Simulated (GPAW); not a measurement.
# MgO (Fm-3m) in GPAW: a series of runs

Aim: see how the results for MgO move with the level of theory and the settings. Levels: PBE, r2SCAN, vdW-DF. Tasks: dielectric tensor, band structure.

All numbers are computed with GPAW 26.7.0; they aren't measurements. Logs are shortened: lines on timing, memory, paths and dates and some standing lists are left out, and cuts for length are marked. The log counts tension as positive stress, the text compression.

**Experimental background.**

“Electronic structure of alkaline earth and post-transition metal oxides”, 2009, arxiv:0908.1581 quotes, for a bulk crystal of MgO: band gap 7.83 eV.

From “Infrared Optical Properties of Ferropericlase (Mg1-xFexO): Experiment and Theory”, 2007, arxiv:0704.2267, for a bulk crystal of MgO at 295 K: high-frequency dielectric constant 2.95 ± 0.1.

How close the calculation comes is told below.

### 1 The structure

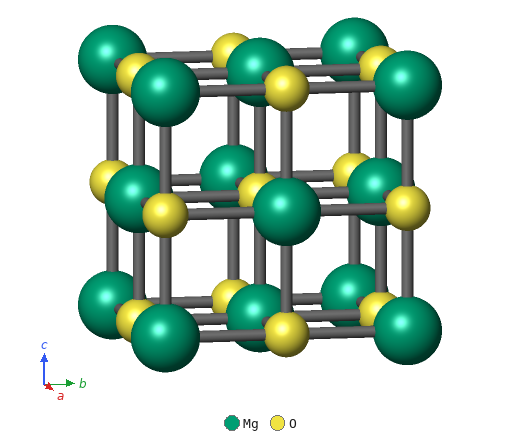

The structure, seen slightly off an axis (magnesium teal, oxygen yellow).

The cell is a database's computed one.

### 2 Dielectric tensor, PBE

run.py reads:

```python
import numpy as np
from ase import Atoms
from ase.dft.bandgap import bandgap
from ase.io import write
from gpaw import GPAW, PW
from gpaw.response.df import DielectricFunction

atoms = Atoms(['Mg', 'O'],
              cell=[[0.0, 2.0970013927, 2.0970013927],
                    [2.0970013927, 0.0, 2.0970013927],
                    [2.0970013927, 2.0970013927, 0.0]],
              scaled_positions=[[0.0, 0.0, 0.0],
                                [0.5, 0.5, 0.5]],
              pbc=True)

calc = GPAW(mode=PW(600),
            xc='PBE',
            kpts={'size': (9, 9, 9), 'gamma': True},
            occupations={'name': 'fermi-dirac', 'width': 0.001},
            nbands=16,
            convergence={'density': 1e-06},
            maxiter=150,
            txt='gpaw.txt')
atoms.calc = calc
energy = atoms.get_potential_energy()
calc.write('gs.gpw')
write('result.traj', atoms)
print(f'Energy: {energy:.6f} eV')
print('Fermi level:', round(calc.get_fermi_level(), 4), 'eV')
print(f'Gap: {bandgap(calc)[0]:.4f} eV, direct: {bandgap(calc, direct=True)[0]:.4f} eV')

for size in [(19, 19, 19), (27, 27, 27)]:
    name = 'x'.join(str(n) for n in size)
    dense = calc.fixed_density(kpts={'size': size, 'gamma': True},
                               nbands=34, convergence={'bands': 28, 'eigenstates': 1e-7},
                               update_fermi_level=True, txt=f'dense-{name}.txt')
    dense.write(f'{name}.gpw', mode='all')
    df = DielectricFunction(f'{name}.gpw', frequencies=np.array([0.0]), hilbert=False, eta=0.001,
                            ecut=80, nbands=28, intraband=False, txt=f'df-{name}.txt')
    for xc in ['RPA', 'LR0.3', 'Bootstrap']:
        for direction in ['x', 'y', 'z', [0, 1, 1], [1, 0, 1], [1, 1, 0]]:
            e0, e = df.get_macroscopic_dielectric_constant(xc=xc, direction=direction)
            print(f'{name} {xc} {direction}: {e0:.4f} without, {e:.4f} with local fields')
```

Potentials or basis: GPAW PAW data sets (gpaw-data 1.2.1), pw.

Launch:

```bash
> OMP_NUM_THREADS=1 python run.py
```

gpaw.txt:

```text
__  _  _
 | _ |_)|_||  |
 |__||  | ||/\| - 26.7.0

Input parameters:
  mode=PW(ecut=600.0),
  convergence={'density': 1e-06},
  kpts=MonkhorstPack(size=(9, 9, 9), gamma=True),
  maxiter=150,
  nbands=16,
  occupations=Occupations(name='fermi-dirac', width=0.001),
  xc=XC(name='PBE')

Diagonalizing LCAO Hamiltonian
Converting LCAO to pw mode

              O

       Mg

Atoms  # Å, Bohr magnetons
|   | symbol |        x |        y |        z |    initial magnetic moments |
|---|--------|----------|----------|----------|-----------------------------|
| 0 |     Mg | 0.000000 | 0.000000 | 0.000000 | ( 0.0000,  0.0000,  0.0000) |
| 1 |      O | 2.097001 | 2.097001 | 2.097001 | ( 0.0000,  0.0000,  0.0000) |

Unit cell  # Å
| periodic |        x |        y |        z |  lengths |    angles |
|----------|----------|----------|----------|----------|-----------|
|      yes | 0.000000 | 2.097001 | 2.097001 | 2.965608 | 60.000000 |
|      yes | 2.097001 | 0.000000 | 2.097001 | 2.965608 | 60.000000 |
|      yes | 2.097001 | 2.097001 | 0.000000 | 2.965608 | 60.000000 |

Number of symmetries: 48
Symmetry operations  # r_c * U_cc + t_c -> r_c
|    | kind |            matrix            |
|----|------|------------------------------|
|  0 |  σ   |  1, 0, 0,  1, 0,-1,  1,-1, 0 |
|  1 |  C2  |  1, 0, 0,  1,-1, 0,  1, 0,-1 |
|  2 |  E   |  1, 0, 0,  0, 1, 0,  0, 0, 1 |
|  3 |  σ   |  1, 0, 0,  0, 0, 1,  0, 1, 0 |
|  4 |  C4  |  1, 0,-1,  1, 0, 0,  1,-1, 0 |
|  5 |  S6  |  1, 0,-1,  1,-1, 0,  1, 0, 0 |
|  6 |  σ   |  1, 0,-1,  0, 1,-1,  0, 0,-1 |
|  7 |  C3  |  1, 0,-1,  0, 0,-1,  0, 1,-1 |
|  8 |  S6  |  1,-1, 0,  1, 0, 0,  1, 0,-1 |
|  9 |  C4  |  1,-1, 0,  1, 0,-1,  1, 0, 0 |
| 10 |  C3  |  1,-1, 0,  0,-1, 1,  0,-1, 0 |
| 11 |  σ   |  1,-1, 0,  0,-1, 0,  0,-1, 1 |
| 12 |  σ   |  0, 1, 0,  1, 0, 0,  0, 0, 1 |
| 13 |  C4  |  0, 1, 0,  0, 1,-1, -1, 1, 0 |
| 14 |  C3  |  0, 1, 0,  0, 0, 1,  1, 0, 0 |
| 15 |  S6  |  0, 1, 0, -1, 1, 0,  0, 1,-1 |
| 16 |  C2  |  0, 1,-1,  1, 0,-1,  0, 0,-1 |
| 17 |  σ   |  0, 1,-1,  0, 1, 0, -1, 1, 0 |
| 18 |  S4  |  0, 1,-1,  0, 0,-1,  1, 0,-1 |
| 19 |  C4  |  0, 1,-1, -1, 1, 0,  0, 1, 0 |
| 20 |  C3  |  0, 0, 1,  1, 0, 0,  0, 1, 0 |
| 21 |  σ   |  0, 0, 1,  0, 1, 0,  1, 0, 0 |
| 22 |  S6  |  0, 0, 1,  0,-1, 1, -1, 0, 1 |
| 23 |  C4  |  0, 0, 1, -1, 0, 1,  0,-1, 1 |
| 24 |  S4  |  0, 0,-1,  1, 0,-1,  0, 1,-1 |
| 25 |  C3  |  0, 0,-1,  0, 1,-1,  1, 0,-1 |
| 26 |  C2  |  0, 0,-1,  0,-1, 0, -1, 0, 0 |
| 27 |  S6  |  0, 0,-1, -1, 0, 0,  0,-1, 0 |
| 28 |  S4  |  0,-1, 1,  1,-1, 0,  0,-1, 0 |
| 29 |  C4  |  0,-1, 1,  0, 0, 1, -1, 0, 1 |
| 30 |  C2  |  0,-1, 1,  0,-1, 0,  1,-1, 0 |
| 31 |  σ   |  0,-1, 1, -1, 0, 1,  0, 0, 1 |
| 32 |  C3  |  0,-1, 0,  1,-1, 0,  0,-1, 1 |
| 33 |  S6  |  0,-1, 0,  0, 0,-1, -1, 0, 0 |
| 34 |  S4  |  0,-1, 0,  0,-1, 1,  1,-1, 0 |
| 35 |  C2  |  0,-1, 0, -1, 0, 0,  0, 0,-1 |
| 36 |  C2  | -1, 1, 0,  0, 1, 0,  0, 1,-1 |
| 37 |  S6  | -1, 1, 0,  0, 1,-1,  0, 1, 0 |
| 38 |  S4  | -1, 1, 0, -1, 0, 1, -1, 0, 0 |
| 39 |  C3  | -1, 1, 0, -1, 0, 0, -1, 0, 1 |
| 40 |  S6  | -1, 0, 1,  0, 0, 1,  0,-1, 1 |
| 41 |  C2  | -1, 0, 1,  0,-1, 1,  0, 0, 1 |
| 42 |  C3  | -1, 0, 1, -1, 1, 0, -1, 0, 0 |
| 43 |  S4  | -1, 0, 1, -1, 0, 0, -1, 1, 0 |
| 44 |  C2  | -1, 0, 0,  0, 0,-1,  0,-1, 0 |
| 45 |  i   | -1, 0, 0,  0,-1, 0,  0, 0,-1 |
| 46 |  σ   | -1, 0, 0, -1, 1, 0, -1, 0, 1 |
| 47 |  C2  | -1, 0, 0, -1, 0, 1, -1, 1, 0 |

BZ-sampling:
  Number of BZ points: 729
  Number of IBZ points: 35

  Monkhorst-Pack size: [9, 9, 9]
  Monkhorst-Pack shift: [0, 0, 0]

K-points  # in reciprocal-cell coordinates
|     |                                coordinates |     weight |
|-----|--------------------------------------------|------------|
|   0 | (  0.00000000,   0.00000000,   0.00000000) | 0.00137174 |
|   1 | (  0.11111111,   0.11111111,   0.00000000) | 0.00823045 |
|   2 | (  0.11111111,   0.11111111,   0.11111111) | 0.01097394 |
|   3 | (  0.22222222,   0.11111111,   0.11111111) | 0.01646091 |
|   4 | (  0.22222222,   0.22222222,   0.00000000) | 0.00823045 |
|   5 | (  0.22222222,   0.22222222,   0.11111111) | 0.03292181 |
|   6 | (  0.22222222,   0.22222222,   0.22222222) | 0.01097394 |
|   7 | (  0.33333333,   0.22222222,   0.11111111) | 0.03292181 |
|   8 | (  0.33333333,   0.22222222,   0.22222222) | 0.03292181 |
|   9 | (  0.33333333,   0.33333333,  -0.33333333) | 0.01646091 |
| ... |                                            |            |
|  34 | (  0.44444444,   0.44444444,   0.44444444) | 0.01097394 |

Plane wave coefficients: 625
Cutoff: 600.0 eV

Spin-components: 1 (collinear spins)
Bands:           16
Projectors:      10
Spin-degeneracy: 2
Datatype:        complex128

Parallelization:
  kpt:    1
  domain: 1
  band:   1

Density:
  Valence electrons: 16.0
  Components: 1
  Grid points: [18 18 18]
  Charge: 0.0  # |e|

Potential:
  Grid points: [18 18 18]

species:
  Mg:
    name:    Magnesium
    Z:       12.0
    valence: 10
    core:    2
    charge:  0.0  # [|e|]
    compensation charges:
      type: gauss
      rc: 0.33  # [Å]
      lmax: 2
    cutoffs:
      filter: 1.86  # [Å]
      core: 0.54  # [Å]
    projectors
    | kind |    occ | energy [eV] | rcut [Å] |
    |------|--------|-------------|----------|
    |   2s |  2.000 |     -79.840 |    1.090 |
    |   3s |  2.000 |      -4.705 |    1.090 |
    |   2p |  6.000 |     -46.613 |    1.085 |
    |   3p |  0.000 |      -1.330 |    1.085 |
    |    d |        |       0.000 |    1.037 |

    Using partial waves for Mg as LCAO basis

  O:
    name:    Oxygen
    Z:       8.0
    valence: 6
    core:    2
    charge:  0.0  # [|e|]
    compensation charges:
      type: gauss
      rc: 0.21  # [Å]
      lmax: 2
    cutoffs:
      filter: 1.17  # [Å]
      core: 0.83  # [Å]
    projectors
    | kind |    occ | energy [eV] | rcut [Å] |
    |------|--------|-------------|----------|
    |   2s |  2.000 |     -23.961 |    0.688 |
    |   2p |  4.000 |      -9.029 |    0.598 |
    |    s |        |       3.251 |    0.688 |
    |    p |        |      18.182 |    0.598 |
    |    d |        |       0.000 |    0.619 |

    Using partial waves for O as LCAO basis

Reference energy: -7490.497190  # eV

eigensolver:
  PPCG
  Converge bands: occupied
  niter=2

density mixing:
  MSR1-Mixer
  Pratt-step length: 0.05
  Maximum mixing coefficient: 0.75
  Old densities: 10
  SVD Regularization: 0.005
  Good broyden scale: 1.0
  Trust region scale: 1.0
  Backstep threshold: 4.0
  History deletion threshold: 6.0
  Fourier metric: weight=20.0, sigma=0.015

occupation numbers:
  Fermi-Dirac:
    width: 0.0010  # eV

poisson solver:
  ecut: 4800.0  # eV

xc functional:
  name: PBE with 2 nearest neighbor stencil

convergence criteria:
- Maximum integral of absolute [dens]ity change: 1e-06 electrons / valence electron
- Maximum [total energy] change in last 3 cyles: 0.0005 eV / valence electron
- Maximum integral of absolute [eigenst]ate change: 4e-08 eV^2 / valence electron
maximum number of iterations: 150

SCF iterations
|iter     | |      energy | eigst |  dens |
|---------|-|-------------|-------|-------|
|iter:   1| |  -13.414550 | +0.09 |       |
|iter:   2| |  -13.064171 | -2.16 | -0.99 |
|iter:   3| |  -12.100738 | -1.41 | -1.04 |
|iter:   4| |  -12.105890 | -3.12 | -1.59 |
|iter:   5| |  -12.111139 | -3.09 | -1.85 |
|iter:   6| |  -12.111199c| -5.34 | -3.01 |
|iter:   7| |  -12.111218c| -6.22 | -3.39 |
|iter:   8| |  -12.111218c| -8.01c| -4.39 |
|iter:   9| |  -12.111218c| -8.30c| -5.19 |
|iter:  10| |  -12.111218c| -8.85c| -5.66 |
|iter:  11| |  -12.111218c| -9.71c| -7.08c|

Converged in 11 steps
Energy contributions relative to reference atoms: (reference = -7490.497190)

Energy contributions:
  Kinetic:          12.534734
  Coulomb:         -10.340606
  Zero:              0.109658
  External:          0.000000
  Xc:              -14.415004
  Entropy:          -0.000000
  Spinorbit:         0.000000
  ----------------------------
  Free energy:     -12.111218
  Extrapolated:    -12.111218

dipole moment: (-6.014535, -6.014535, -6.014535)  # |e|*Ang

Fermi level: 5.690
Eigenvalues  # (at kpt = [0.000, 0.000, 0.000])
| band index |      eig [eV] | occ [0-2] |
|------------|---------------|-----------|
|          0 |       -67.345 |     2.000 |
|          1 |       -34.088 |     2.000 |
|          2 |       -34.088 |     2.000 |
|          3 |       -34.088 |     2.000 |
|          4 |       -12.282 |     2.000 |
|          5 |         5.013 |     2.000 |
[... 8 lines left out ...]
|         14 |        26.674 |     0.000 |
|         15 |        29.621 |     0.000 |

Gap: 4.886 eV
Transition (v -> c):
  (s=0, k=0, n=7, [0.00, 0.00, 0.00]) -> (s=0, k=0, n=8, [0.00, 0.00, 0.00])
No difference between direct/indirect transitions
# Writing to gs.gpw (mode='')
```

It took 2.8 min on 1 thread of AMD EPYC 9R45 (Zen 5), shared host; peak memory 0.63 GiB.

Results:

```
Free energy                             : -12.1112 eV
Band gap on the k mesh                  : 4.89 eV, direct
Electronic dielectric tensor (diagonal) : 3.01
```

Electronic dielectric tensor:
```
3.01 0.00 0.00
0.00 3.01 0.00
0.00 0.00 3.01
```

Caveat: the long-wavelength limit can be off by a per cent or two; an odd mesh through Γ misses points on the zone boundary, where band edges often lie.

### 3 Band structure, PBE

run.py reads:

```python
from ase.dft.bandgap import bandgap
from ase.io import read, write
from ase.units import GPa
from gpaw import GPAW, PW

atoms = read('POSCAR')

calc = GPAW(mode=PW(800),
            xc='PBE',
            kpts={'size': (9, 9, 9), 'gamma': True},
            occupations={'name': 'fermi-dirac', 'width': 0.05},
            nbands=16,
            convergence={'density': 1e-05, 'energy': 1e-05},
            maxiter=150,
            txt='gpaw.txt')
atoms.calc = calc
energy = atoms.get_potential_energy()
forces = atoms.get_forces()
stress = atoms.get_stress()
calc.write('gs.gpw')
write('result.traj', atoms)
print(f'Energy: {energy:.6f} eV')
print('Forces (eV/A):')
print(forces.round(4))
print('Stress (GPa):', (stress / GPa).round(3))
print('Fermi level:', round(calc.get_fermi_level(), 4), 'eV')
print(f'Gap: {bandgap(calc)[0]:.4f} eV, direct: {bandgap(calc, direct=True)[0]:.4f} eV')

path = atoms.cell.bandpath('GXWKGLUWLK,UX', npoints=100, eps=1e-4)
bs_calc = calc.fixed_density(kpts=path, symmetry='off', nbands=24,
                             convergence={'bands': 'CBM+6.0', 'eigenstates': 1e-6}, txt='bands.txt')
bs = bs_calc.band_structure()
bs.write('bs.json')
print(f'Gap on the path: {bandgap(bs_calc)[0]:.4f} eV')
```

POSCAR reads:

```
MgO
1.0
    0.0000000000      2.0970013927      2.0970013927
    2.0970013927      0.0000000000      2.0970013927
    2.0970013927      2.0970013927      0.0000000000
Mg O
1 1
Direct
    0.0000000000      0.0000000000      0.0000000000
    0.5000000000      0.5000000000      0.5000000000
```

Potentials or basis: GPAW PAW data sets (gpaw-data 1.2.1), pw.

Launch:

```bash
> OMP_NUM_THREADS=1 python run.py
```

gpaw.txt:

```text
__  _  _
 | _ |_)|_||  |
 |__||  | ||/\| - 26.7.0

Input parameters:
  mode=PW(ecut=800.0),
  convergence={'density': 1e-05, 'energy': 1e-05},
  kpts=MonkhorstPack(size=(9, 9, 9), gamma=True),
  maxiter=150,
  nbands=16,
  occupations=Occupations(name='fermi-dirac', width=0.05),
  xc=XC(name='PBE')

Diagonalizing LCAO Hamiltonian
Converting LCAO to pw mode

              O

       Mg

Atoms  # Å, Bohr magnetons
|   | symbol |        x |        y |        z |    initial magnetic moments |
|---|--------|----------|----------|----------|-----------------------------|
| 0 |     Mg | 0.000000 | 0.000000 | 0.000000 | ( 0.0000,  0.0000,  0.0000) |
| 1 |      O | 2.097001 | 2.097001 | 2.097001 | ( 0.0000,  0.0000,  0.0000) |

Unit cell  # Å
| periodic |        x |        y |        z |  lengths |    angles |
|----------|----------|----------|----------|----------|-----------|
|      yes | 0.000000 | 2.097001 | 2.097001 | 2.965608 | 60.000000 |
|      yes | 2.097001 | 0.000000 | 2.097001 | 2.965608 | 60.000000 |
[... 197 lines left out ...]

Converged in 9 steps
Energy contributions relative to reference atoms: (reference = -7490.497190)

Energy contributions:
  Kinetic:          13.284675
  Coulomb:         -11.227226
  Zero:              0.191291
  External:          0.000000
  Xc:              -14.444523
  Entropy:          -0.000000
  Spinorbit:         0.000000
  ----------------------------
  Free energy:     -12.195783
  Extrapolated:    -12.195783

dipole moment: (-6.014540, -6.014540, -6.014540)  # |e|*Ang

Fermi level: 5.939
Eigenvalues  # (at kpt = [0.000, 0.000, 0.000])
| band index |      eig [eV] | occ [0-2] |
|------------|---------------|-----------|
|          0 |       -67.346 |     2.000 |
|          1 |       -34.089 |     2.000 |
|          2 |       -34.089 |     2.000 |
|          3 |       -34.089 |     2.000 |
|          4 |       -12.274 |     2.000 |
|          5 |         5.010 |     2.000 |
[... 8 lines left out ...]
|         14 |        26.672 |     0.000 |
|         15 |        29.621 |     0.000 |

Gap: 4.895 eV
Transition (v -> c):
  (s=0, k=0, n=7, [0.00, 0.00, 0.00]) -> (s=0, k=0, n=8, [0.00, 0.00, 0.00])
No difference between direct/indirect transitions

Forces  # eV/Ang
|        x |       y |        z |
|----------|---------|----------|
| -0.00000 | 0.00000 |  0.00000 |  # Mg   0
|  0.00000 | 0.00000 | -0.00000 |  # O    1

Stress tensor  # eV/Ang^3
|         x |         y |         z |
|-----------|-----------|-----------|
| -0.043489 | -0.000000 | -0.000000 |
| -0.000000 | -0.043489 | -0.000000 |
| -0.000000 | -0.000000 | -0.043489 |

# Writing to gs.gpw (mode='')
```

bands.txt:

```text
Diagonalizing LCAO Hamiltonian
Converting LCAO to pw mode
convergence criteria:
- Maximum integral of absolute [eigenst]ate change: 1e-06 eV^2 / valence electron
maximum number of iterations: 150

SCF iterations
|iter     | |      energy | eigst |  dens |
|---------|-|-------------|-------|-------|
|iter:   1| |             | +0.12 |       |
[... 104 lines left out ...]
         [0.375     , 0.375     , 0.75      ],
         [0.625     , 0.25      , 0.625     ],
         [0.60416667, 0.20833333, 0.60416667],
         [0.58333333, 0.16666667, 0.58333333],
         [0.5625    , 0.125     , 0.5625    ],
         [0.54166667, 0.08333333, 0.54166667],
         [0.52083333, 0.04166667, 0.52083333],
         [0.5       , 0.        , 0.5       ]])),
  maxiter=150,
  nbands=24,
  occupations=Occupations(name='fermi-dirac', width=0.05),
  symmetry=Symmetry(point_group=False, time_reversal=False),
  xc=XC(name='PBE')
```

Run time: 23 s. Hardware: 1 thread of Arm Neoverse V1, shared host; peak memory 0.22 GiB.

Results:

```yaml
Free_energy: -12.1958 eV
Pressure: 7.0 GPa
Band_gap_on_the_k_mesh: 4.89 eV, direct
Band_gap_along_the_path: 4.89 eV, direct
```

Levels at the corners of the path, in eV from the valence-band top:
```tsv
point	band 6	band 7	band 8	band 9	band 10
Γ	0.00	0.00	0.00	4.89	15.90
X	-4.11	-1.36	-1.36	9.16	10.18
W	-2.98	-2.98	-1.79	11.76	11.76
K	-3.52	-2.73	-1.16	10.18	11.99
Γ	0.00	0.00	0.00	4.89	15.90
L	-4.66	-0.66	-0.66	8.00	12.80
U	-3.52	-2.73	-1.16	10.18	11.99
W	-2.98	-2.98	-1.79	11.76	11.76
L	-4.66	-0.66	-0.66	8.00	12.80
K	-3.52	-2.73	-1.16	10.18	11.99
U	-3.52	-2.73	-1.16	10.18	11.99
X	-4.11	-1.36	-1.36	9.16	10.18
```

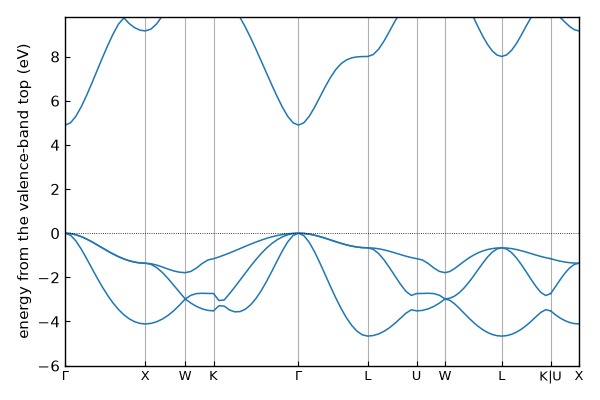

Bands along the path. Deeper bands lie below the picture.

(Part 1 of 2 ends here.)
